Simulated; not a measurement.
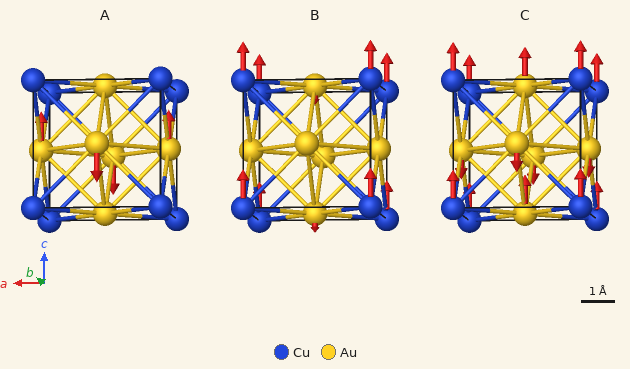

Modes of a crystal of CuAu3, space group Pm-3m (No. 221), at the zone centre (one member of each degenerate set). The red arrows give the relative displacements of the atoms. The picture is a ball-and-stick view of the cell of the calculation, seen from a free direction.

Computed with DFT LDA, scalar-relativistic, plane waves, PAW.

The frequencies depend somewhat on the k-mesh and the smearing.

Question: Which are infrared-active and which Raman-active?

Answer: A is T₂u, silent by symmetry (neither infrared- nor Raman-active) (89 cm⁻¹). B is T₁u, infrared-active by symmetry (116 cm⁻¹). C is T₁u, infrared-active by symmetry (174 cm⁻¹). The crystal has a centre of inversion, so no mode is both. In a metal the free carriers screen the infrared response.

A run of the LDA phonon calculation behind this needed 4.4 min on one thread of Arm Neoverse V2, with a peak memory of 1.8 GiB. The host was shared, so the time is rough. The program was a development build.
